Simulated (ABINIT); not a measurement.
# Single-point calculation of TlBi₂

System: TlBi₂ (P6/mmm, 3 atoms in the cell).
Method: Kohn-Sham DFT of a periodic cell, PBEsol, JTH PAW PBE v2.0, no spin polarisation (ABINIT 10.8.3).

The structure derives from a Materials Project entry.

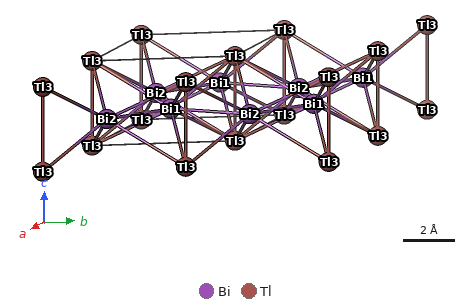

Figure 1. The structure as given in the input (ball-and-stick view of the cell of the calculation, repeated 2 × 2 × 1, seen slightly off an axis; atoms are numbered from 1 in the order of the input).

**Summary**

- outcome: converged
- space group (tolerance 0.01 Å): P6/mmm (191)
- electrons treated: 43
- free energy: −5323.6981 eV
- Fermi energy: 6.779 eV
- gap on the k-point mesh: none (metallic)
- pressure: −3.56 GPa
- largest force (length of the vector): under 0.001 eV/Å
- hardware: 1 thread of Arm Neoverse V1, 24 GiB of memory available, shared host
- wall time: 39 s
- peak memory: 0.14 GiB

Spin–orbit coupling is left out, which matters for Bi and Tl.

**Input file**
```
# Pseudopotentials
pp_dirpath "./"
pseudos "Bi.GGA_PBE-JTH.xml, Tl.GGA_PBE-JTH.xml"

# Structure
acell 10.7878124477 10.7878124477 6.4132685801
rprim
     1.0000000000     0.0000000000     0.0000000000
    -0.5000000000     0.8660254038     0.0000000000
     0.0000000000     0.0000000000     1.0000000000
ntypat 2
znucl 83 81
natom 3
typat 1 1 2
xred
     0.3333333333     0.6666666667     0.5000000000
     0.6666666667     0.3333333333     0.5000000000
     0.0000000000     0.0000000000     0.0000000000

# Plane-wave basis
ecut 17.0
pawecutdg 34.0

# k points
kptopt 1
ngkpt 4 4 5
nshiftk 1
shiftk 0.0 0.0 0.0

# Exchange and correlation
ixc -116133

# Bands and occupations
nband 26
occopt 3
tsmear 0.05 eV

# SCF cycle
nstep 100
tolvrs 1.0e-9

# Output
iomode 3
prtwf 0
prtden 0
prteig 0
prtebands 0
enunit 1
```

Command:
```bash
abinit run.abi > log 2>&1
```

**What the program printed**
```
.Version 10.8.3 of ABINIT
 Symmetries : space group P6/m m m (#191); Bravais hP (primitive hexag.)
================================================================================
 Values of the parameters that define the memory need of the present run
     intxc =       0    ionmov =       0      iscf =      17    lmnmax =      18
     lnmax =       6     mgfft =      45  mpssoang =       3    mqgrid =    3001
     natom =       3  nloc_mem =       2    nspden =       1   nspinor =       1
    nsppol =       1      nsym =      24    n1xccc =       1    ntypat =       2
    occopt =       3   xclevel =       2
       mpw =        2178          nfft =       48600          nkpt =          12
 PAW method is used; the additional fine FFT grid is defined by:
   mgfftf=        60    nfftf =    129600
================================================================================
================================================================================

--------------------------------------------------------------------------------
------------- Echo of variables that govern the present computation ------------
--------------------------------------------------------------------------------
 -outvars: echo values of preprocessed input variables --------
            acell      1.0787812448E+01  1.0787812448E+01  6.4132685801E+00 Bohr
              amu      2.08980370E+02  2.04383300E+02
             ecut      1.70000000E+01 Hartree
           enunit           1
              ixc     -116133
         kptrlatt        4    0    0      0    4    0      0    0    5
          kptrlen      3.20663429E+01
            natom           3
            nband          26
            ngfft          45      45      24
          ngfftdg          60      60      36
             nkpt          12
            nstep         100
             nsym          24
           ntypat           2
           occopt           3
        pawecutdg      3.40000000E+01 Hartree
         pawxcdev           0
           prtden           0
        prtebands           0
           prteig           0
            prtwf           0
            rprim      1.0000000000E+00  0.0000000000E+00  0.0000000000E+00
                      -5.0000000000E-01  8.6602540380E-01  0.0000000000E+00
                       0.0000000000E+00  0.0000000000E+00  1.0000000000E+00
          spgroup         191
           tolvrs      1.00000000E-09
           tsmear      1.83746611E-03 Hartree
            typat      1  1  2
           useylm           1
           xangst     -3.4414921532E-17  3.2958989852E+00  1.6968777888E+00
                       2.8543322495E+00  1.6479494926E+00  1.6968777888E+00
                       0.0000000000E+00  0.0000000000E+00  0.0000000000E+00
            xcart     -6.5034776340E-17  6.2283464208E+00  3.2066342900E+00
                       5.3939062238E+00  3.1141732104E+00  3.2066342900E+00
                       0.0000000000E+00  0.0000000000E+00  0.0000000000E+00
             xred      3.3333333333E-01  6.6666666667E-01  5.0000000000E-01
                       6.6666666667E-01  3.3333333333E-01  5.0000000000E-01
                       0.0000000000E+00  0.0000000000E+00  0.0000000000E+00
            znucl       83.00000   81.00000

================================================================================

 chkinp: Checking input parameters for consistency.

================================================================================
== DATASET  1 ==================================================================

--- !DatasetInfo
iteration_state: {dtset: 1, }
dimensions: {natom: 3, nkpt: 12, mband: 26, nsppol: 1, nspinor: 1, nspden: 1, mpw: 2178, }
cutoff_energies: {ecut:  17.0, pawecutdg:  34.0, }
electrons: {nelect:   4.30000000E+01, charge:   0.00000000E+00, occopt:   3.00000000E+00, tsmear:   1.83746611E-03, }
meta: {optdriver: 0, ionmov: 0, optcell: 0, iscf: 17, paral_kgb: 0, }
...

 Real(R)+Recip(G) space primitive vectors, cartesian coordinates (Bohr,Bohr^-1):
 R(1)= 10.7878124  0.0000000  0.0000000  G(1)=  0.0926972  0.0535188  0.0000000
 R(2)= -5.3939062  9.3425196  0.0000000  G(2)=  0.0000000  0.1070375  0.0000000
 R(3)=  0.0000000  0.0000000  6.4132686  G(3)=  0.0000000  0.0000000  0.1559267
 Unit cell volume ucvol=  6.4636352E+02 bohr^3
 Angles (23,13,12)=  9.00000000E+01  9.00000000E+01  1.20000000E+02 degrees

 Coarse grid specifications (used for wave-functions):

 getcut: wavevector=  0.0000  0.0000  0.0000  ngfft=  45  45  24
         ecut(hartree)=     17.000   => boxcut(ratio)=   2.01624

 Fine grid specifications (used for densities):

 getcut: wavevector=  0.0000  0.0000  0.0000  ngfft=  60  60  36
         ecut(hartree)=     34.000   => boxcut(ratio)=   2.11891

--- Pseudopotential description ------------------------------------------------
- pspini: atom type   1  psp file is ./Bi.GGA_PBE-JTH.xml
 Pseudopotential format is: paw10
 basis_size (lnmax)=  6 (lmn_size= 18), orbitals=   0   0   1   1   2   2
 Spheres core radius: rc_sph= 2.41230754
 Shapefunction is BESSEL type: shapef(r,l)=aa(1,l)*jl(q(1,l)*r)+aa(2,l)*jl(q(2,l)*r)
 Radius for shape functions =  2.20555141
 Compensation charge density is not taken into account in XC energy/potential

- pspini: atom type   2  psp file is ./Tl.GGA_PBE-JTH.xml
 Pseudopotential format is: paw10
 basis_size (lnmax)=  6 (lmn_size= 18), orbitals=   0   0   1   1   2   2
 Spheres core radius: rc_sph= 2.41559714
 Shapefunction is BESSEL type: shapef(r,l)=aa(1,l)*jl(q(1,l)*r)+aa(2,l)*jl(q(2,l)*r)
 Radius for shape functions =  2.01775809
 Compensation charge density is not taken into account in XC energy/potential

   3.37897753E+03                                ecore*ucvol(ha*bohr**3)
--------------------------------------------------------------------------------

================================================================================

--- !BeginCycle
iteration_state: {dtset: 1, }
solver: {iscf: 17, nstep: 100, nline: 4, wfoptalg: 10, }
tolerances: {tolvrs: 1.00E-09, }
...

     iter   Etot(hartree)      deltaE(h)  residm     nres2
 ETOT  1  -192.58422535101    -1.926E+02 1.854E+00 3.611E+00
 ETOT  2  -195.62859352755    -3.044E+00 2.852E-01 1.471E+00
 ETOT  3  -195.64099206889    -1.240E-02 5.304E-02 3.453E-01
 ETOT  4  -195.64244782695    -1.456E-03 3.101E-02 1.372E-01
 ETOT  5  -195.64236433772     8.349E-05 8.773E-03 2.561E-02
 ETOT  6  -195.64230174290     6.259E-05 2.970E-03 2.911E-03
 ETOT  7  -195.64229561266     6.130E-06 1.362E-03 6.227E-05
 ETOT  8  -195.64229677172    -1.159E-06 7.469E-04 4.980E-06
 ETOT  9  -195.64229703349    -2.618E-07 1.350E-03 4.830E-07
 ETOT 10  -195.64229705516    -2.167E-08 6.331E-04 1.480E-07
 ETOT 11  -195.64229705714    -1.974E-09 1.068E-03 1.762E-08
 ETOT 12  -195.64229705771    -5.744E-10 4.455E-04 2.631E-10

 At SCF step   12       nres2   =  2.63E-10 < tolvrs=  1.00E-09 =>converged.

 Cartesian components of stress tensor (hartree/bohr^3)
  sigma(1 1)=  1.77225666E-04  sigma(3 2)=  0.00000000E+00
  sigma(2 2)=  1.77225666E-04  sigma(3 1)=  0.00000000E+00
  sigma(3 3)=  8.94100946E-06  sigma(2 1)=  0.00000000E+00

--- !ResultsGS
iteration_state: {dtset: 1, }
comment   : Summary of ground state results
lattice_vectors:
- [ 10.7878124,   0.0000000,   0.0000000, ]
- [ -5.3939062,   9.3425196,   0.0000000, ]
- [  0.0000000,   0.0000000,   6.4132686, ]
lattice_lengths: [  10.78781,   10.78781,    6.41327, ]
lattice_angles: [ 90.000,  90.000, 120.000, ] # degrees, (23, 13, 12)
lattice_volume:   6.4636352E+02
convergence: {deltae: -5.744E-10, res2:  2.631E-10, residm:  4.455E-04, diffor: null, }
etotal    :  -1.95642297E+02
entropy   :   0.00000000E+00
fermie    :   2.49126266E-01
cartesian_stress_tensor: # hartree/bohr^3
- [  1.77225666E-04,   0.00000000E+00,   0.00000000E+00, ]
- [  0.00000000E+00,   1.77225666E-04,   0.00000000E+00, ]
- [  0.00000000E+00,   0.00000000E+00,   8.94100946E-06, ]
pressure_GPa:  -3.5638E+00
xred      :
- [  3.3333E-01,   6.6667E-01,   5.0000E-01, Bi]
- [  6.6667E-01,   3.3333E-01,   5.0000E-01, Bi]
- [  0.0000E+00,   0.0000E+00,   0.0000E+00, Tl]
cartesian_forces: # hartree/bohr
- [ -1.66400447E-29,  -9.60713430E-30,  -0.00000000E+00, ]
- [ -1.66400447E-29,  -9.60713430E-30,  -0.00000000E+00, ]
- [  3.32800894E-29,   1.92142686E-29,  -0.00000000E+00, ]
force_length_stats: {min:   1.92142686E-29, max:   3.84285372E-29, mean:   2.56190248E-29, }
...

 Integrated electronic density in atomic spheres:
 ------------------------------------------------
 Atom  Sphere_radius  Integrated_density
    1        2.41231         12.14605789
    2        2.41231         12.14605789
    3        2.41560         10.70348688

================================================================================

 ----iterations are completed or convergence reached----

 Mean square residual over all n,k,spin=   16.155E-07; max=  44.550E-05
 reduced coordinates (array xred) for    3 atoms
       0.333333333333      0.666666666667      0.500000000000
       0.666666666667      0.333333333333      0.500000000000
       0.000000000000      0.000000000000      0.000000000000
 rms dE/dt=  2.5387E-28; max dE/dt=  5.3853E-28; dE/dt below (all hartree)
    1       0.000000000000      0.000000000000      0.000000000000
    2       0.000000000000      0.000000000000      0.000000000000
    3       0.000000000000      0.000000000000      0.000000000000

 cartesian coordinates (angstrom) at end:
    1     -0.00000000000000     3.29589898523880     1.69687778884340
    2      2.85433224947286     1.64794949261940     1.69687778884340
    3      0.00000000000000     0.00000000000000     0.00000000000000

 cartesian forces (hartree/bohr) at end:
    1     -0.00000000000000    -0.00000000000000    -0.00000000000000
    2     -0.00000000000000    -0.00000000000000    -0.00000000000000
    3      0.00000000000000     0.00000000000000    -0.00000000000000
 frms,max,avg= 1.5688385E-29 3.3280089E-29   0.000E+00  0.000E+00  0.000E+00 h/b

 cartesian forces (eV/Angstrom) at end:
    1     -0.00000000000000    -0.00000000000000    -0.00000000000000
    2     -0.00000000000000    -0.00000000000000    -0.00000000000000
    3      0.00000000000000     0.00000000000000    -0.00000000000000
 frms,max,avg= 8.0672917E-28 1.7113310E-27   0.000E+00  0.000E+00  0.000E+00 e/A
 length scales= 10.787812447700 10.787812447700  6.413268580100 bohr
              =  5.708664498946  5.708664498946  3.393755577687 angstroms
 Fermi (or HOMO) energy (eV) =   6.77907   Average Vxc (eV)=  -9.36734
 Eigenvalues (   eV  ) for nkpt=  12  k points:
 kpt#   1, nband= 26, wtk=  0.01250, kpt=  0.0000  0.0000  0.0000 (reduced coord)
 -16.13925  -16.06725  -16.06725  -16.03884  -15.98659  -15.98659  -15.98378  -15.98378
 -15.93695  -15.93695   -6.07149   -4.95707   -4.66777   -4.66777   -4.52747   -4.52747
  -3.13718    0.68613    3.62404    3.62404    4.88489    4.88489    8.97829   12.09823
  13.24319   13.27915
 prteigrs : prtvol=0 or 1, do not print more k-points.

--- !EnergyTerms
iteration_state     : {dtset: 1, }
comment             : Components of total free energy in Hartree
kinetic             :  1.45503192010161E+01
hartree             :  5.17680862398949E+01
xc                  : -7.44691848155432E+00
Ewald energy        : -1.48456223279874E+02
psp_core            :  5.22767365897093E+00
local_psp           : -1.70493240556566E+02
PAW spherical_terms :  5.92089405210505E+01
internal            : -1.95641362697062E+02
'-kT*entropy'       : -9.42263125982028E-04
total_energy        : -1.95642304960188E+02
total_energy_eV     : -5.32369832632568E+03
...

--- !EnergyTermsDC
iteration_state     : {dtset: 1, }
comment             : '"Double-counting" decomposition of free energy'
band_energy         : -1.28243091001395E+01
Ewald energy        : -1.48456223279874E+02
psp_core            :  5.22767365897093E+00
xc_dc               : -5.10822410769857E+01
PAW spherical_terms :  1.14937450034432E+01
internal            : -1.95641354794585E+02
'-kT*entropy'       : -9.42263125982028E-04
total_energy_dc     : -1.95642297057711E+02
total_energy_dc_eV  : -5.32369811128834E+03
...

--- !EnergyTermsWithPAWCore
iteration_state     : {dtset: 1, }
comment             : 'Components of total free energy, including PAW core contributions'
Total energy        : -6.32912034024952E+04
Total energy DC     : -6.32912033945927E+04
Total energy (eV)   : -1.72224138175824E+06
Total energy DC (eV): -1.72224138154321E+06
...

 Cartesian components of stress tensor (hartree/bohr^3)
  sigma(1 1)=  1.77225666E-04  sigma(3 2)=  0.00000000E+00
  sigma(2 2)=  1.77225666E-04  sigma(3 1)=  0.00000000E+00
  sigma(3 3)=  8.94100946E-06  sigma(2 1)=  0.00000000E+00

-Cartesian components of stress tensor (GPa)         [Pressure= -3.5638E+00 GPa]
- sigma(1 1)=  5.21415913E+00  sigma(3 2)=  0.00000000E+00
- sigma(2 2)=  5.21415912E+00  sigma(3 1)=  0.00000000E+00
- sigma(3 3)=  2.63053580E-01  sigma(2 1)=  0.00000000E+00

== END DATASET(S) ==============================================================
================================================================================

 -outvars: echo values of variables after computation  --------
            acell      1.0787812448E+01  1.0787812448E+01  6.4132685801E+00 Bohr
           etotal     -1.9564229706E+02
            fcart     -1.6640044718E-29 -9.6071342973E-30 -0.0000000000E+00
                      -1.6640044718E-29 -9.6071342973E-30 -0.0000000000E+00
                       3.3280089437E-29  1.9214268595E-29 -0.0000000000E+00
            rprim      1.0000000000E+00  0.0000000000E+00  0.0000000000E+00
                      -5.0000000000E-01  8.6602540380E-01  0.0000000000E+00
                       0.0000000000E+00  0.0000000000E+00  1.0000000000E+00
           strten      1.7722566645E-04  1.7722566616E-04  8.9410094605E-06
                       0.0000000000E+00  0.0000000000E+00  0.0000000000E+00
           xangst     -3.4414921532E-17  3.2958989852E+00  1.6968777888E+00
                       2.8543322495E+00  1.6479494926E+00  1.6968777888E+00
                       0.0000000000E+00  0.0000000000E+00  0.0000000000E+00
             xred      3.3333333333E-01  6.6666666667E-01  5.0000000000E-01
                       6.6666666667E-01  3.3333333333E-01  5.0000000000E-01
                       0.0000000000E+00  0.0000000000E+00  0.0000000000E+00
 Calculation completed.
```
